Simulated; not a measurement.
## Single-point calculation of Cu

System: Cu (I4/mmm, 1 atom in the cell).
Method: DFT, PBE, plane waves, PAW, no spin polarisation.

The structure derives from a Materials Project entry. Some settings of this run were made unusual or wrong on purpose.

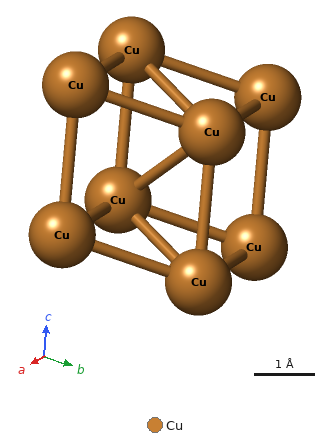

**Figure 1.** The structure (ball-and-stick view of the cell of the calculation, seen slightly off an axis).

Input
```yaml
crystal:
  lattice:
    - [-1.5576688684, 1.5576688684, 1.2378998216]
    - [1.5576688684, -1.5576688684, 1.2378998216]
    - [1.5576688684, 1.5576688684, -1.2378998216]
  atoms:
    - { symbol: Cu, position: [0.0, 0.0, 0.0] }
basis:
  ecutwfc: 420
kpoints:
  mp_grid: { grid: [32, 32, 32] }
hamiltonian:
  xc: pbe
scf:
  occupations: { method: gaussian, width: 0.15 }
  convergence: { dr2_threshold: 1.0e-16 }
  max_iter: 50
output:
  forces: true
  eigenvalues: true
  stress: true
```

Launch command:
```bash
dft run input.yaml --threads 1 --pin off --max-ram 2560MiB --backend cpu --events-out ev --progress --plain --runs-dir out
```

The program's output
```
Engine: dft, x86_64-unknown-linux-gnu
Pseudopotentials: kind: paw
Pseudopotential: Cu, paw, valence charge 19, recommended cutoff 420 eV (normal), Cu.paw
Functional definition: PBE
  parameter kappa = 0.804
  parameter beta = 0.06672455060314922
  exchange = pbe_x(kappa = kappa, mu = beta*pi^2/3)
  correlation = pbe_c(beta = beta)
Crystal: 1 atoms, lattice volume = 12.014 Å³
Basis set: ecut = 420 eV, 241 PW (Γ), exchange–correlation on 36×36×36 points (8 copies of the dense FFT grid, shifted against one another)
Bands: 14, of which v1, the nominal top of the filled ones, is band 10 counted from 1 (9 counted from 0)
Symmetry: 16 space group operations
Space group: I4/mmm (ITA 139), of the structure as read, at distance tolerance 2.3e-5 Å
k-points: 2393 of 32768
Non-local potential: Cu, projectors of the file, l = 0: 3, l = 1: 2, l = 2: 3, l = 3: 1
PAW form: soft (Blöchl's): semilocal exchange-correlation on the pseudo side does not see the compensation charge
PAW one-centre angular grid: Cu, 590 points (default); XC on 64 Gauss nodes
Initial density: superposition of atomic densities (neutral atoms: chi_scale 0, normalization atom), corrected by the library's trained network
Initial wavefunctions: pseudopotential atomic-orbital guess
Functional: x = pbe(κ = 0.804, μ = 0.2195149727645171), c = pbe(β = 0.06672455060314922)
SCF iter   1: F=—  HF=-6625.107945 eV  |F-HF|=—  |Δ(HF+E_count)|=         —  Δρ=7.99e-4  dr2=2.11e-5  ethr=1.77e-3  ⟨swp⟩=5.1  Hψ=165634  notcnv=0
preconditioner: auto → none  [metal: Δε(μ)=0.008 eV  Ē_g=16.998 eV  σ=0.150 eV  W_gap=0.03  n_scr=4 (ndim 8)  ℏωp=35.5 eV  f_vac=0.000  D(μ)=0.32/eV (n_scr^D=0)  sad-step TF]
SCF iter   2: F=—  HF=-6625.108068 eV  |F-HF|=—  |Δ(HF+E_count)|=   1.22e-4  Δρ=5.03e-4  dr2=1.30e-5  ethr=1.11e-7  ⟨swp⟩=3.0  Hψ=82728  notcnv=0
SCF iter   3: F=—  HF=-6625.108085 eV  |F-HF|=—  |Δ(HF+E_count)|=   1.74e-5  Δρ=1.73e-4  dr2=1.29e-6  ethr=6.85e-8  ⟨swp⟩=2.1  Hψ=43828  notcnv=0
SCF iter   4: F=—  HF=-6625.108086 eV  |F-HF|=—  |Δ(HF+E_count)|=   6.62e-7  Δρ=1.58e-5  dr2=1.21e-8  ethr=6.78e-9  ⟨swp⟩=2.0  Hψ=45495  notcnv=0
SCF iter   5: F=—  HF=-6625.108086 eV  |F-HF|=—  |Δ(HF+E_count)|=   4.62e-9  Δρ=3.89e-6  dr2=2.78e-10  ethr=6.38e-11  ⟨swp⟩=1.0  Hψ=32900  notcnv=0
SCF iter   6: F=—  HF=-6625.108086 eV  |F-HF|=—  |Δ(HF+E_count)|=   1.65e-9  Δρ=1.54e-7  dr2=5.30e-13  ethr=1.46e-12  ⟨swp⟩=2.0  Hψ=46262  notcnv=0
SCF iter   7: F=—  HF=-6625.108086 eV  |F-HF|=—  |Δ(HF+E_count)|=  9.09e-13  Δρ=1.59e-8  dr2=9.83e-15  ethr=2.79e-15 (applied; sched 1.00e-12)  ⟨swp⟩=2.0  Hψ=54986  notcnv=0  defer=199
SCF iter   8: F=—  HF=-6625.108086 eV  |F-HF|=—  |Δ(HF+E_count)|=  3.64e-12  Δρ=8.89e-10  dr2=5.77e-17  ethr=1.00e-12  ⟨swp⟩=2.1  Hψ=110084  notcnv=0
SCF iter   9: F=-6625.108086 eV  HF=-6625.108086 eV  |F-HF|=0.00e0  |Δ(HF+E_count)|=  1.82e-12  Δρ=1.06e-10  dr2=8.83e-19  ethr=1.00e-12  ⟨swp⟩=2.1  Hψ=66095  notcnv=0
SCF 1 converged in 9 iterations: F = -6625.108086 eV  dr2 = 8.83e-19
  greatest PAW one-centre occupation: 1.000 electrons in one spin orbital (limit 2), on the Cu atom at site 0 (counted from 0), in its partial waves of l = 0
```

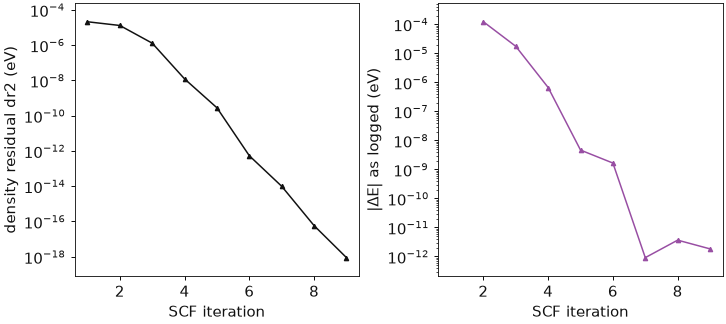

**Figure 2.** Convergence of the self-consistent field: density residual dr2 and size of the energy change against the SCF iteration. The residual falls at every step.

```
SCF converged after 9 iterations
Free energy (F): -6625.108086 eV
Harris-Foulkes:  -6625.108086 eV  (|F-HF|=0.00e0)
Internal energy: -6625.104485 eV  (E = F + TS)
E sigma→0 (E₀):  -6625.106285 eV
Entropy (-TS):   -0.003600 eV (-3.600 meV/atom)
Fermi energy:    16.440221 eV
--- Per-component energies (eV) ---
  E_band       = -365.747921
  E_kinetic    = 299.977896
  E_local      = -4097.025522  (includes V_loc(G=0)·N_el)
  E_nonlocal   = 390.034674
  E_hartree    = 1804.468449
  E_xc         = -89.501240
  E_vxc        = -115.495730  (∫ρ·V_xc dr)
  E_paw        = -1663.061284  (= ΣΔE_a)
  E_vpaw       = -452.176407  (= ΣTr[D̂ρ^β])
  E_aug_tail   = 0.000271  (compensation charges beyond the density's cutoff)
  E_ewald      = -3269.997729
  E_smearing   = -0.003600  (= −TS)
  E_closure    = 0.000000  (closes the sum)
  Σ components = -6625.108086   (vs F -6625.108086, Δ=0.00e0)
--- Forces (eV/Å), atoms counted from 1 ---
  atom   1  Cu    -0.00000000    -0.00000000    -0.00000000
  max |Σ_I F_I| component: 6.90e-31 eV/Å
--- Stress (GPa, compression-positive) ---
       -1.574829       0.000000      -0.000000
        0.000000      -1.574829       0.000000
       -0.000000       0.000000       9.623197
  P = ⅓ Tr σ = 2.1578 GPa (21.578 kbar)
--- Band table (eV; the first three rows and the last of 2393) ---
  k-point 0: bands = ["-96.1486", "-53.4791", "-53.4500", "-53.4500", "7.1272", "12.8594", "13.5833", "13.8382", "13.8382", "14.6654", "37.4485", "37.4485", "41.0966", "42.4776"]
  k-point 1: bands = ["-96.1485", "-53.4793", "-53.4509", "-53.4499", "7.1590", "12.8628", "13.5778", "13.8350", "13.8484", "14.6609", "36.8654", "37.4877", "41.3513", "42.8261"]
  k-point 2: bands = ["-96.1482", "-53.4800", "-53.4537", "-53.4497", "7.2542", "12.8730", "13.5620", "13.8257", "13.8788", "14.6479", "35.6223", "37.6053", "41.5788", "43.8938"]
  k-point 2392: bands = ["-96.1271", "-53.5331", "-53.5331", "-53.5232", "11.7952", "11.8180", "14.8804", "14.8804", "15.0567", "21.8676", "21.8676", "27.8278", "27.8735", "31.1245"]
```

What the run reported

| quantity | value |
| --- | --- |
| outcome | converged |
| space group (tolerance 0.01 Å) | I4/mmm (139) |
| electrons treated | 19 |
| free energy | −6625.1081 eV |
| Fermi energy | 16.440 eV |
| gap on the k-point mesh | none (metallic) |
| pressure | 2.16 GPa |
| largest force (length of the vector) | under 0.001 eV/Å |
| hardware | 1 thread of Intel Xeon (Sapphire Rapids), 64 GiB of memory available, shared host |
| wall time | 17 s |
| peak memory | 0.82 GiB |

Notes

A setting was made wrong on purpose: an extremely tight threshold (`scf.convergence.dr2_threshold`). The threshold was met all the same, at the cost of more iterations.
